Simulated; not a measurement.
**Energy of Ta2N along a strain of the cell**

System: Ta2N (3 atoms in the cell).
Method: DFT PBEsol, scalar-relativistic, plane waves, PAW, PAW set soft_1, no spin polarisation.

The 8 runs differ only in the geometry, by a strain of the cell at fixed fractional positions. Against run 4, the strain is εzz = η. The structure derives from a Materials Project entry.

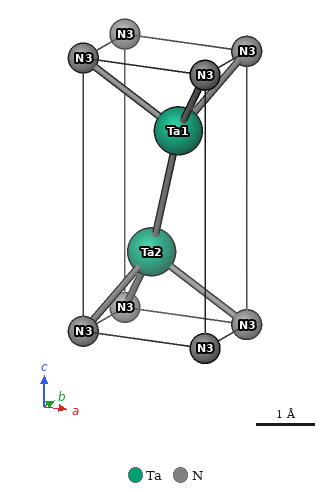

Figure 1. The structure of run 4 (ball-and-stick view of the cell of the calculation, seen slightly off an axis; atoms are numbered from 1 in the order of the input). An atom can appear more than once, as a periodic image.

### Input of run 4
```yaml
crystal:
  lattice:
    - [3.078259549, -0.1077390842, 0.0]
    - [-1.6324345584, 2.7197205109, 0.0]
    - [0.0, 0.0, 4.823932937]
  atoms:
    - { symbol: Ta, position: [0.6666666667, 0.3333333333, 0.7463700642] }
    - { symbol: Ta, position: [0.3333333333, 0.6666666667, 0.2536299358] }
    - { symbol: "N", position: [0.0, 0.0, 0.0] }
basis:
  ecutwfc: 520.0
kpoints:
  mp_grid: { grid: [15, 15, 8] }
hamiltonian:
  xc: pbesol
  pseudopotentials: { kind: paw, paw: { folder: soft_1 } }
scf:
  occupations: { method: gaussian, width: 0.15 }
output:
  forces: true
  stress: true
  eigenvalues: true
```

Command:
```bash
dft run input.yaml --threads 2 --pin off --max-ram 4096MiB --backend cpu --events-out ev --progress --plain --runs-dir out
```

Lattice vectors (Å) and fractional positions of run 4:
```
   3.078260   -0.107739    0.000000
  -1.632435    2.719721    0.000000
   0.000000    0.000000    4.823933
Ta  0.666667  0.333333  0.746370
Ta  0.333333  0.666667  0.253630
N   0.000000  0.000000  0.000000
```

Run 7 differs from it as follows:
```diff
-    - [0.0, 0.0, 4.823932937]
+    - [0.0, 0.0, 5.0771894162]
```

### Results, with one run withheld

```csv
run,strain parameter η (%),"free energy per atom, from the lowest run given (meV)",pressure (GPa)
1,−7.0000,114.08,27.78
2,−3.5000,28.07,13.25
3,−1.7500,7.57,6.98
4,0.0000,0.00,1.31
5,1.7500,3.86,−3.81
6,3.5000,17.81,−8.42
7,5.2500,?,?
8,7.0000,71.39,−16.28
```

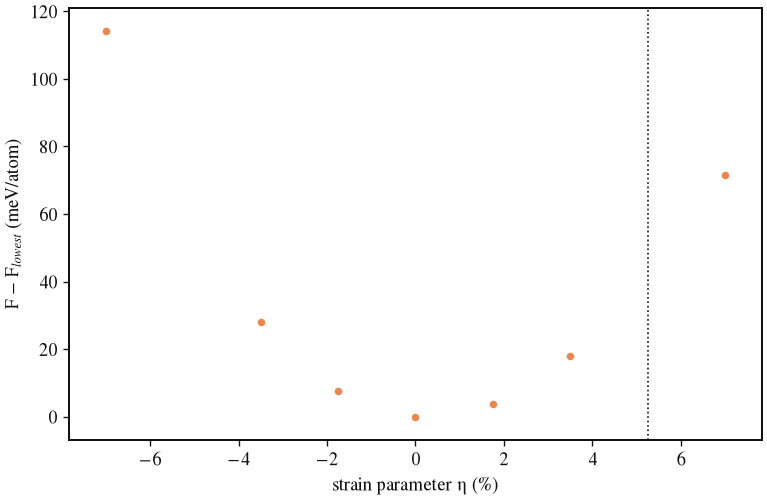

Figure 2. Free energy per atom of the runs given; the dotted line marks run 7.

Fit the runs given and predict run 7.

A cubic polynomial in the coordinate, fitted to the 7 runs given, misses them by at most 0.15 meV per atom. With x = η − 0.0000, it reads F = −0.12918 − 0.93489 x + 1.8945 x² − 0.043153 x³ (meV per atom). At run 7 it gives 40.94 meV per atom, and the run itself gives 40.67. The fit has its minimum at η = 0.2489 %.

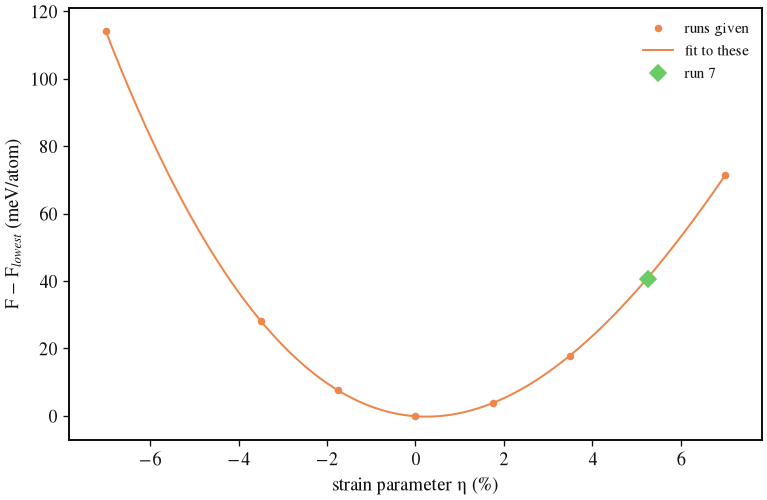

Figure 3. The fit and the withheld run.

### Output, shortened to warnings, some set-up lines, iterations and results (run 7)
```
Warning: [file] the record states the generating functional pbe (its physics header spells it `PBE`), which answers neither for hamiltonian.xc's functional nor for the pbesol family's — results may be inconsistent (PPs are generated against a specific XC)
Warning: [file] the record states the generating functional pbe (its physics header spells it `PBE`), which answers neither for hamiltonian.xc's functional nor for the pbesol family's — results may be inconsistent (PPs are generated against a specific XC)
Basis set: ecut = 520 eV, 1113 PW (Γ), exchange–correlation on 48×48×80 points (8 copies of the dense FFT grid, shifted against one another)
Symmetry: 2 space group operations
k-points: 901 of 1800
Initial density: superposition of atomic densities (chi_scale 0.1, normalization cell, long waves kept (reshape's long-wave potential 0.09 eV rms))
[...]
SCF iter   1: F=—  HF=-19996.958903 eV  |F-HF|=—  |Δ(HF+E_count)|=         —  Δρ=6.14e-2  dr2=4.44e0  ethr=3.10e-3  ⟨swp⟩=4.6  Hψ=69847  notcnv=0
SCF iter   2: F=—  HF=-19996.359250 eV  |F-HF|=—  |Δ(HF+E_count)|=   6.00e-1  Δρ=3.46e-2  dr2=1.67e0  ethr=3.10e-3  ⟨swp⟩=2.1  Hψ=30315  notcnv=0  defer=149
SCF iter   3: F=—  HF=-19995.970741 eV  |F-HF|=—  |Δ(HF+E_count)|=   3.89e-1  Δρ=1.73e-2  dr2=3.05e-1  ethr=3.10e-3  ⟨swp⟩=2.1  Hψ=28219  notcnv=0  defer=149
SCF iter   4: F=—  HF=-19995.906990 eV  |F-HF|=—  |Δ(HF+E_count)|=   6.38e-2  Δρ=3.77e-3  dr2=6.87e-3  ethr=9.84e-4  ⟨swp⟩=2.0  Hψ=29183  notcnv=0  defer=155
SCF iter   5: F=—  HF=-19995.904875 eV  |F-HF|=—  |Δ(HF+E_count)|=   2.12e-3  Δρ=5.08e-4  dr2=8.25e-5  ethr=2.22e-5  ⟨swp⟩=2.0  Hψ=23964  notcnv=0  defer=155
SCF iter   6: F=—  HF=-19995.904859 eV  |F-HF|=—  |Δ(HF+E_count)|=   1.62e-5  Δρ=1.18e-4  dr2=6.12e-6  ethr=2.66e-7  ⟨swp⟩=2.4  Hψ=25959  notcnv=0  defer=155
SCF iter   7: F=—  HF=-19995.904858 eV  |F-HF|=—  |Δ(HF+E_count)|=   1.34e-6  Δρ=2.20e-5  dr2=2.47e-7  ethr=1.97e-8  ⟨swp⟩=2.2  Hψ=23774  notcnv=0  defer=155
SCF iter   8: F=-19995.904858 eV  HF=-19995.904858 eV  |F-HF|=3.25e-9  |Δ(HF+E_count)|=   6.57e-8  Δρ=4.26e-6  dr2=6.71e-9  ethr=3.23e-10  ⟨swp⟩=6.4  Hψ=77642  notcnv=0
SCF 1 converged in 8 iterations: F = -19995.904858 eV  dr2 = 6.71e-9
SCF converged after 8 iterations
Free energy (F): -19995.904858 eV
Harris-Foulkes:  -19995.904858 eV  (|F-HF|=3.25e-9)
Internal energy: -19995.889217 eV  (E = F + TS)
E sigma→0 (E₀):  -19995.897037 eV
Entropy (-TS):   -0.015641 eV (-5.214 meV/atom)
Fermi energy:    18.869254 eV
--- Per-component energies (eV) ---
  E_band       = -200.335325
  E_kinetic    = 911.182500
  E_local      = -1273.226254  (includes V_loc(G=0)·N_el)
  E_nonlocal   = 17.452518
  E_hartree    = 457.659635
  E_xc         = -695.837989
  E_vxc        = -541.098083  (∫ρ·V_xc dr)
  E_paw        = -16485.591769  (= ΣΔE_a)
  E_vpaw       = -229.966256  (= ΣTr[D̂ρ^β])
  E_aug_tail   = 0.000054  (compensation charges beyond the density's cutoff)
  E_ewald      = -2927.983438
  E_core_change = 0.455524  (= ΣΔE_core)
  E_smearing   = -0.015641  (= −TS)
  E_closure    = 0.000000  (closes the sum)
  Σ components = -19995.904858   (vs F -19995.904858, Δ=0.00e0)
--- Forces (eV/Å), atoms counted from 1 ---
  atom   1  Ta     0.10452136    -0.00909184    -0.14060443
  atom   2  Ta    -0.10452136     0.00909184     0.14060443
  atom   3  N      0.00000000     0.00000000     0.00000000
  max |Σ_I F_I| component: 0.00e0 eV/Å
--- Stress (GPa, compression-positive) ---
       -9.429032       9.286181      -3.351684
        9.286181      -9.540623      -0.194438
       -3.351684      -0.194438     -18.719886
  P = ⅓ Tr σ = -12.5632 GPa (-125.632 kbar)
```

Warnings of the run: the PAW datasets were made with another functional. Spin–orbit coupling is left out, which matters for Ta. The cell holds an odd number of electrons but the run has no spin polarisation.

Run times: 8 timed runs behind this (PBEsol single point; inputs of 3 atoms) took 12 to 14 s of wall time each (median 13 s), on 2 threads of Intel Xeon 6975P-C (Granite Rapids). The hosts were shared, so the times are rough. The program was a development build.
